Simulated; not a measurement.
# Fermi surface of Ti₃Nb (I4/mmm)

Input

```yaml
crystal:
  lattice:
    - [-1.977571, 1.977571, 4.491512]
    - [1.977571, -1.977571, 4.491512]
    - [1.977571, 1.977571, -4.491512]
  atoms:
    - { symbol: Ti, position: [0.75, 0.25, 0.5] }
    - { symbol: Ti, position: [0.25, 0.75, 0.5] }
    - { symbol: Ti, position: [0.5, 0.5, 0.0] }
    - { symbol: Nb, position: [0.0, 0.0, 0.0] }
basis:
  ecutwfc: 500
kpoints:
  mp_grid: { grid: [14, 14, 14] }
hamiltonian:
  xc: r2scan
scf:
  occupations: { method: gaussian, width: 0.05 }
output:
  forces: true
  eigenvalues: true
  eigenstates:
    nscf_kmesh: { grid: [24, 24, 24] }
    top_band: c6
    de_dk: true
    localisation: true
  stress: true
checkpoint:
  write: ck
  compress: false
  write_wavefunctions: false
  write_every: 100000
```

Command:

```sh
dft run input.yaml --threads 1 --pin off --max-ram 3072MiB --backend cpu --events-out ev --progress --plain --runs-dir out
```

Level of theory: DFT r2SCAN, scalar-relativistic, plane waves, PAW; levels and slopes on a dense k mesh at the converged density. No spin polarisation. Mesh 24×24×24, interpolated with the band slopes. Unrelaxed database geometry. The cell comes from a database of computed structures, not from a measurement.

## 1. The sheets

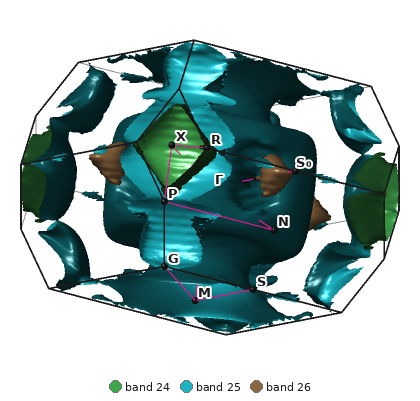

Computed Fermi surface of this crystal. Each colour is one band. The brighter face of a sheet looks towards empty states.

Summarise the topology of this Fermi surface.

Answer. Three bands cross the Fermi level; this is a three-dimensional metal. Band 27 ends within 21 meV of the level without crossing it.

Band 24: two hole pockets on the Γ–M line (each 2.3 % of the zone) and two hole pockets centred at X (each 1.9 % of the zone).
Band 25: two open hole tubes parallel to Γ–M.
Band 26: four electron pockets on the S₀–Γ line (each 0.16 % of the zone).
A pocket cut by a face of the zone is counted once with the part on the opposite face.
The shape of the surface of band 24 and band 25 changes its kind within 0.03 eV of this level, so small parts may appear, vanish, join or separate.

What does the calculation give for N(E_F) and the Drude plasma frequency?

Answer. The density of states at the Fermi level is 6.4 states/eV per primitive cell. The intraband plasma frequencies along the cartesian axes x, y and z of the cell as given are 3.5, 3.5 and 4.8 eV.

## 2. Cuts and bands

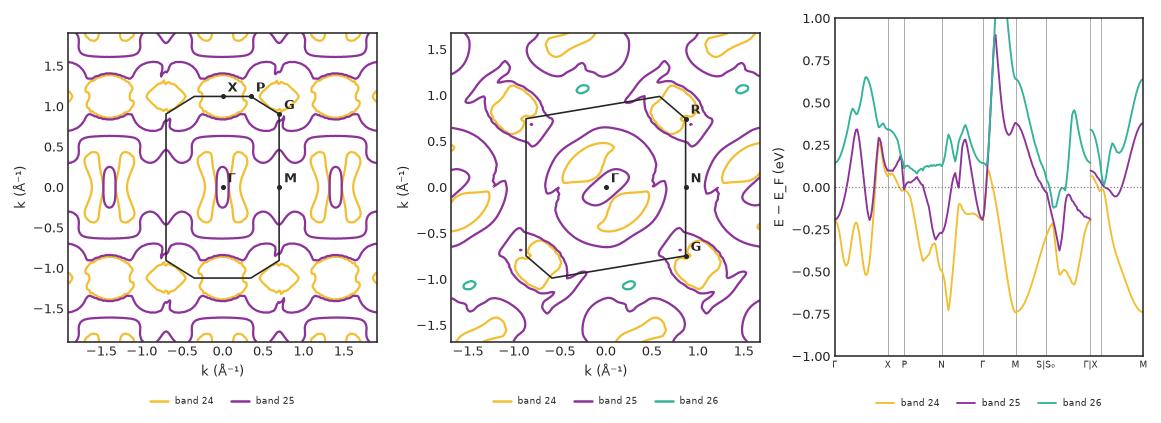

This crystal: cuts through the Fermi surface in the plane through Γ, M and X and the plane through Γ, N and R, and the bands that cross the Fermi level.

Give each band's level at the labelled points, in eV from the Fermi level.

Answer.
| band | Γ | M | X | P | N |
| --- | --- | --- | --- | --- | --- |
| band 24 | −0.19 | −0.74 | +0.07 | −0.01 | −0.49 |
| band 25 | −0.19 | +0.38 | +0.10 | −0.01 | −0.27 |
| band 26 | +0.14 | +0.64 | +0.34 | +0.11 | +0.13 |

Negative values are filled states.

## 3. Weight on the atoms

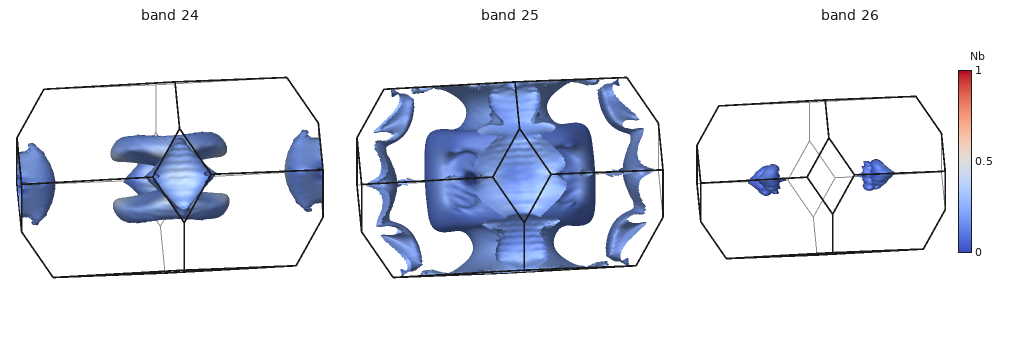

Fermi surface of this crystal, coloured by the weight of the states on Nb (Voronoi cells).

On which elements do the states at the Fermi level lie?

Answer. Band 24: Ti (78 %) and Nb (22 %). Band 25: Ti (79 %) and Nb (21 %). Band 26: Ti (89 %) and Nb (11 %).

Spin-orbit coupling is left out; with Nb it can split, shift or remove sheets. A magnetic state wasn't tried and may lie lower. A band edge lies within 0.03 eV of the Fermi level, so pockets and density of states there aren't settled. Necks and pockets thinner than about two mesh steps aren't resolved, so separate pockets may in truth be joined.

Cost: 4.4 min on 1 thread of Arm Neoverse V2, with other jobs on the host, peak memory 1.6 GiB.
